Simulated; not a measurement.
**Band-structure calculation, with input and output: ZrPbO₃ (part 1 of 2)**

- system: ZrPbO₃ (Pnma, 20 atoms in the cell)
- method: DFT PBEsol, scalar-relativistic, plane waves, PAW, no spin polarisation

The structure derives from a Materials Project entry. Figures and captions count atoms from 1; the log counts them from 0 in places.

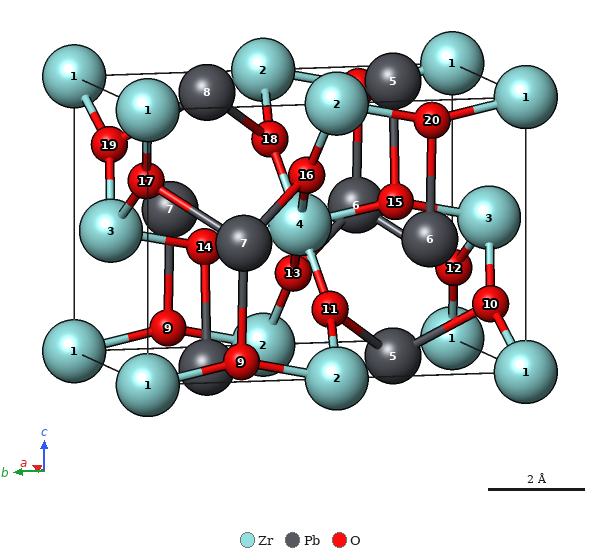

The structure as given in the input (ball-and-stick view of the cell of the calculation, seen at an oblique angle; atoms are numbered from 1 in the order of the input). An atom can appear more than once, as a periodic image. Near neighbours in the periodic cell (some may lie outside the picture): Zr has 6 O at 2.10 Å; Pb has 3 O at 2.53 Å; O has 1 Pb at 2.53 Å and 2 Zr at 2.10 Å.

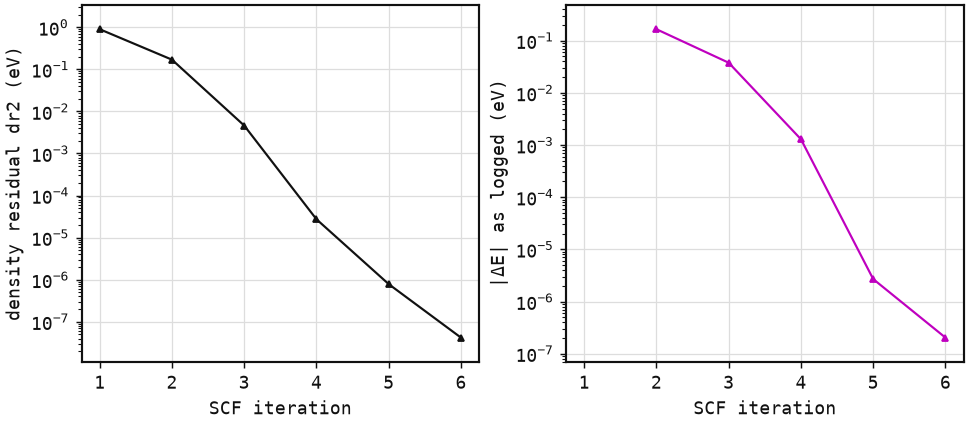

Convergence of the self-consistent field: density residual dr2 and size of the energy change against the SCF iteration. The residual falls at every step.

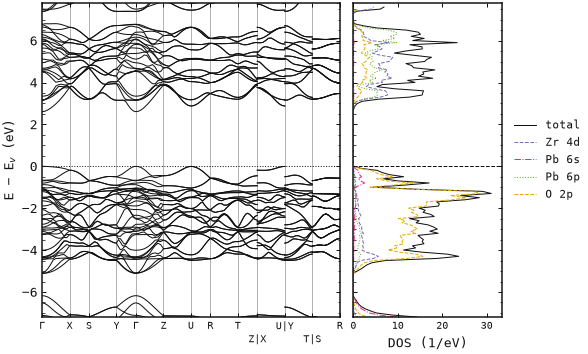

Band structure along Γ–X–S–Y–Γ–Z–U–R–T–Z|X–U|Y–T|S–R and density of states (projected on Löwdin-orthogonalised atomic shells), with energies from the valence-band top. There is a gap of 2.61 eV on this path, direct, at Γ.

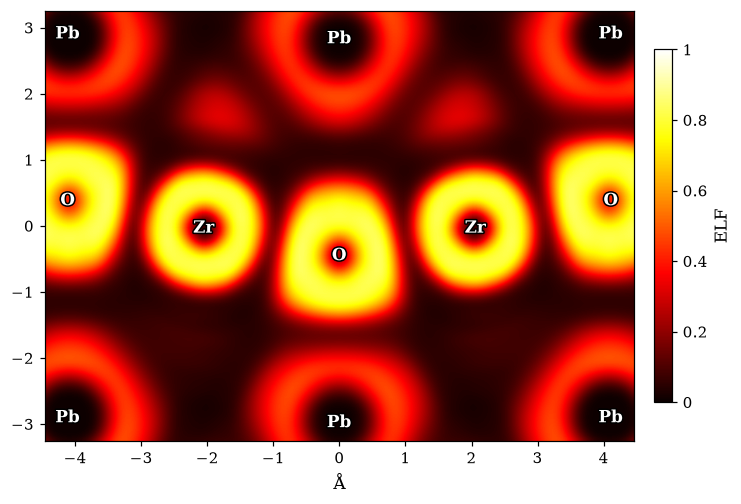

ELF on the (100) plane of the conventional cell. Zr–O (2.10 Å): the ELF peaks at about 0.85 in the valence shell of O, 0.6 Å from its nucleus, and drops to about 0.20 between the two atoms. Pb–O (2.53 Å): the ELF is about 0.15 at the midpoint. The strong features right at Zr lie inside the PAW spheres (semicore, d or f shells) and say nothing about bonding. Core electrons are frozen (PAW), so the fields are smoothed inside the atomic spheres.

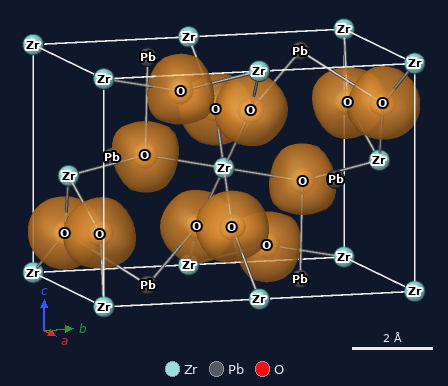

Isosurface of the electron localisation function at 0.65 (orange), seen slightly off an axis. Core shells and regions of very low density are left out. Sticks mark near contacts. The outline is the cell set on symmetry axes. Values along the shortest contacts: Zr–O (2.10 Å): the ELF peaks at about 0.85 in the valence shell of O, 0.6 Å from its nucleus, and drops to about 0.20 between the two atoms. Pb–O (2.53 Å): the ELF is about 0.15 at the midpoint.

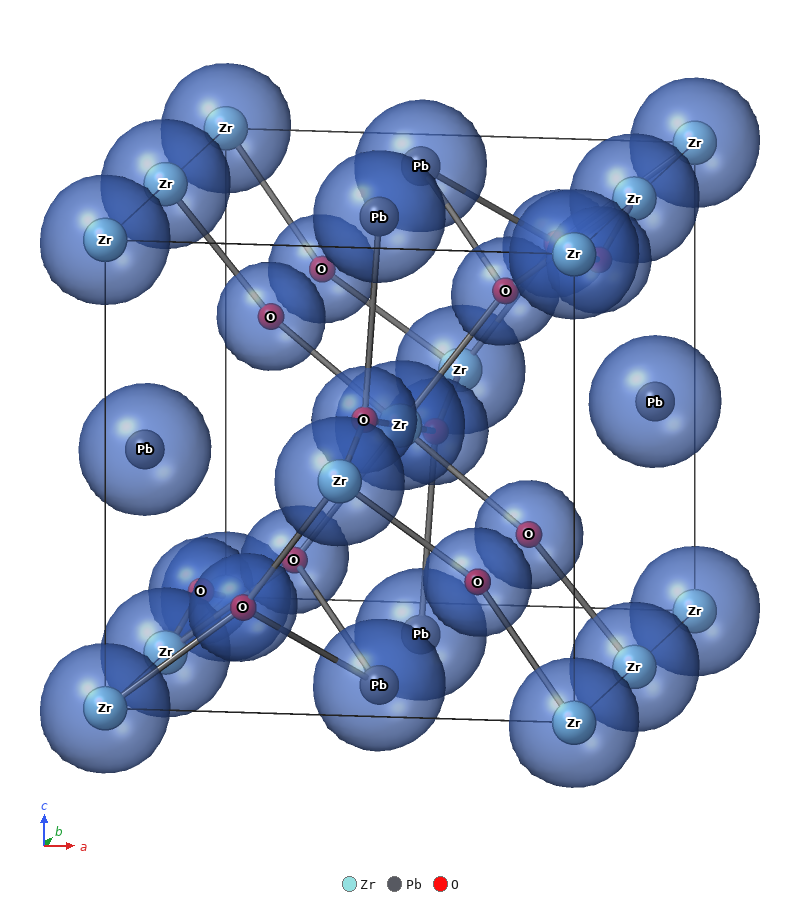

Isosurface of the valence pseudo-density at 1.5 e/Å³ (blue), seen slightly off an axis. Sticks mark near contacts. The outline is the cell set on symmetry axes. At this value the density breaks into separate islands; it holds about 55 % of the electrons treated as valence (semicore included). It is pinched off along the Zr–O (2.10 Å) and Pb–O (2.53 Å) contacts. On the grid the lowest density along these lines, outside the cores, is 0.66 e/Å³ (Zr–O, 2.10 Å) and 0.29 e/Å³ (Pb–O, 2.53 Å).

These pictures come from the run below.

## The input
```yaml
crystal:
  lattice:
    - [5.8281826919, 0.0, 0.0]
    - [0.0, 8.2205574727, 0.0]
    - [0.0, 0.0, 5.8103004152]
  atoms:
    - { symbol: Zr, position: [0.0, 0.0, 0.0] }
    - { symbol: Zr, position: [0.0, 0.5, 0.0] }
    - { symbol: Zr, position: [0.5, 0.0, 0.5] }
    - { symbol: Zr, position: [0.5, 0.5, 0.5] }
    - { symbol: Pb, position: [0.5201499956, 0.25, 0.0063625529] }
    - { symbol: Pb, position: [0.0201499956, 0.25, 0.4936374471] }
    - { symbol: Pb, position: [0.9798500044, 0.75, 0.5063625529] }
    - { symbol: Pb, position: [0.4798500044, 0.75, 0.9936374471] }
    - { symbol: O, position: [0.011508843, 0.75, 0.0716077444] }
    - { symbol: O, position: [0.2846925944, 0.037710108, 0.214927865] }
    - { symbol: O, position: [0.2846925944, 0.462289892, 0.214927865] }
    - { symbol: O, position: [0.7846925944, 0.037710108, 0.285072135] }
    - { symbol: O, position: [0.7846925944, 0.462289892, 0.285072135] }
    - { symbol: O, position: [0.511508843, 0.75, 0.4283922556] }
    - { symbol: O, position: [0.488491157, 0.25, 0.5716077444] }
    - { symbol: O, position: [0.2153074056, 0.537710108, 0.714927865] }
    - { symbol: O, position: [0.2153074056, 0.962289892, 0.714927865] }
    - { symbol: O, position: [0.7153074056, 0.537710108, 0.785072135] }
    - { symbol: O, position: [0.7153074056, 0.962289892, 0.785072135] }
    - { symbol: O, position: [0.988491157, 0.25, 0.9283922556] }
basis:
  ecutwfc: 420
kpoints:
  mp_grid: { grid: [4, 4, 4] }
  band_path:
    path:
      - [[0.0, 0.0, 0.0], [0.5, 0.0, 0.0], [0.5, 0.5, 0.0], [0.0, 0.5, 0.0], [0.0, 0.0, 0.0], [0.0, 0.0, 0.5], [0.5, 0.0, 0.5], [0.5, 0.5, 0.5], [0.0, 0.5, 0.5], [0.0, 0.0, 0.5]]
      - [[0.5, 0.0, 0.0], [0.5, 0.0, 0.5]]
      - [[0.0, 0.5, 0.0], [0.0, 0.5, 0.5]]
      - [[0.5, 0.5, 0.0], [0.5, 0.5, 0.5]]
    npoints: 10
hamiltonian:
  xc: pbesol
scf:
  occupations: { method: gaussian, width: 0.02 }
  n_extra_bands: 50
output:
  forces: true
  stress: true
  eigenvalues: true
  populations: true
  dos: { projected: true, de: 0.02, nscf_kmesh: { grid: [6, 6, 6] } }
  bader: false
  write_density: true
  write_potential: true
  elf: true
  volumetric_format: npy
```

Launch command:
```bash
dft run input.yaml --threads 4 --pin off --max-ram 10240MiB --backend cpu --events-out ev --progress --plain --runs-dir out
```

## The program's output
```
scf.n_extra_bands = 50 over 88 filled bands (N_el = 176.0): the run solves 138 bands
Engine: dft, x86_64-unknown-linux-gnu
Pseudopotentials: kind: paw
Pseudopotential: Zr, paw, valence charge 12, recommended cutoff 420 eV (normal), Zr.paw
Pseudopotential: Pb, paw, valence charge 14, recommended cutoff 420 eV (normal), Pb.paw
Pseudopotential: O, paw, valence charge 6, recommended cutoff 420 eV (normal), O.paw
Functional definition: PBEsol
  exchange = pbesol_x
  correlation = pbesol_c
Crystal: 20 atoms, lattice volume = 278.377 Å³
Basis set: ecut = 420 eV, 5447 PW (Γ), exchange–correlation on 80×120×80 points (8 copies of the dense FFT grid, shifted against one another)
Bands: 138, of which v1, the nominal top of the filled ones, is band 88 counted from 1 (87 counted from 0)
Symmetry: 8 space group operations
Space group: Pnma (ITA 62), of the structure as read, at distance tolerance 6.5e-5 Å
k-points: 27 of 64
Non-local potential: Zr, projectors of the file, l = 0: 3, l = 1: 2, l = 2: 2, l = 3: 2
Non-local potential: Pb, projectors of the file, l = 0: 2, l = 1: 2, l = 2: 2, l = 3: 2
Non-local potential: O, projectors of the file, l = 0: 2, l = 1: 2, l = 2: 1
PAW form: soft (Blöchl's): semilocal exchange-correlation on the pseudo side does not see the compensation charge
PAW frozen core: Zr, regenerated for the run's functional, and the local potential with it (the file was generated under x = pbe(κ = 0.804, μ = 0.2195149727645171), c = pbe(β = 0.06672455060314922))
PAW frozen core: Pb, regenerated for the run's functional, and the local potential with it (the file was generated under x = pbe(κ = 0.804, μ = 0.2195149727645171), c = pbe(β = 0.06672455060314922))
PAW frozen core: O, regenerated for the run's functional, and the local potential with it (the file was generated under x = pbe(κ = 0.804, μ = 0.2195149727645171), c = pbe(β = 0.06672455060314922))
PAW one-centre angular grid: Zr, 590 points (default); XC on 64 Gauss nodes
PAW one-centre angular grid: Pb, 590 points (default); XC on 64 Gauss nodes
PAW one-centre angular grid: O, 110 points (default); XC on 64 Gauss nodes
Initial density: superposition of atomic densities (neutral atoms: chi_scale 0, normalization atom), corrected by the library's trained network
Initial wavefunctions: pseudopotential atomic-orbital guess
Functional: x = pbesol(κ = 0.804, μ = 0.12345679012345678), c = pbesol(β = 0.046)
SCF iter   1: F=—  HF=-70284.428133 eV  |F-HF|=—  |Δ(HF+E_count)|=         —  Δρ=1.89e-2  dr2=9.00e-1  ethr=1.77e-3  ⟨swp⟩=6.0  Hψ=16710  notcnv=0  defer=453
preconditioner: auto → Resta (q_TF=auto, 2.528 Å⁻¹)  ε∞=3.2  [insulator: Δε(μ)=2.428 eV  Ē_g=19.378 eV  σ=0.020 eV  W_gap=1.00  n_scr=66 (ndim 8)  ℏωp=28.8 eV  f_vac=0.000  D(μ)=0.00/eV (n_scr^D=0)  ε∞_Penn≈3.2]
SCF iter   2: F=—  HF=-70284.261642 eV  |F-HF|=—  |Δ(HF+E_count)|=   1.66e-1  Δρ=7.42e-3  dr2=1.70e-1  ethr=5.11e-4  ⟨swp⟩=2.0  Hψ=4421  notcnv=0  defer=1179
SCF iter   3: F=—  HF=-70284.223889 eV  |F-HF|=—  |Δ(HF+E_count)|=   3.78e-2  Δρ=1.21e-3  dr2=4.61e-3  ethr=9.64e-5  ⟨swp⟩=2.0  Hψ=3652  notcnv=0  defer=1197
SCF iter   4: F=—  HF=-70284.222596 eV  |F-HF|=—  |Δ(HF+E_count)|=   1.29e-3  Δρ=1.34e-4  dr2=2.73e-5  ethr=2.62e-6  ⟨swp⟩=2.0  Hψ=3555  notcnv=0  defer=1197
SCF iter   5: F=—  HF=-70284.222598 eV  |F-HF|=—  |Δ(HF+E_count)|=   2.69e-6  Δρ=2.06e-5  dr2=7.84e-7  ethr=1.55e-8  ⟨swp⟩=2.0  Hψ=4991  notcnv=0  defer=1197
SCF iter   6: F=-70284.222599 eV  HF=-70284.222599 eV  |F-HF|=1.62e-9  |Δ(HF+E_count)|=   2.03e-7  Δρ=4.46e-6  dr2=4.19e-8  ethr=5.68e-11  ⟨swp⟩=18.2  Hψ=32522  notcnv=0
SCF 1 converged in 6 iterations: F = -70284.222599 eV  dr2 = 4.19e-8
  greatest PAW one-centre occupation: 0.996 electrons in one spin orbital (limit 2), on the Zr atom at site 2 (counted from 0), in its partial waves of l = 0
NSCF: frozen V_eff on 124 k-points
NSCF: frozen V_eff on 64 k-points
SCF converged after 6 iterations
Free energy (F): -70284.222599 eV
Harris-Foulkes:  -70284.222599 eV  (|F-HF|=1.62e-9)
Internal energy: -70284.222599 eV  (E = F + TS)
E sigma→0 (E₀):  -70284.222599 eV
Fermi energy:    11.630047 eV
--- Per-component energies (eV) ---
  E_band       = -431.410821
  E_kinetic    = 4584.017699
  E_local      = -9729.083778  (includes V_loc(G=0)·N_el)
  E_nonlocal   = 2296.209929
  E_hartree    = 3453.611861
  E_xc         = -2404.804301
  E_vxc        = -2429.429589  (∫ρ·V_xc dr)
  E_paw        = -54428.662801  (= ΣΔE_a)
  E_vpaw       = -2060.366969  (= ΣTr[D̂ρ^β])
  E_aug_tail   = 0.029433  (compensation charges beyond the density's cutoff)
  E_ewald      = -14056.875444
  E_core_change = 1.334803  (= ΣΔE_core)
  E_smearing   = -0.000000  (= −TS)
  E_closure    = 0.000000  (closes the sum)
  Σ components = -70284.222599   (vs F -70284.222599, Δ=0.00e0)
```

Time and hardware: the PBEsol single point behind this (20 atoms in its input) took 3.7 min (wall time) on 4 threads of AMD EPYC (Zen 3), with a peak memory of 2.9 GiB. The host was shared with other jobs. The program was a development build.
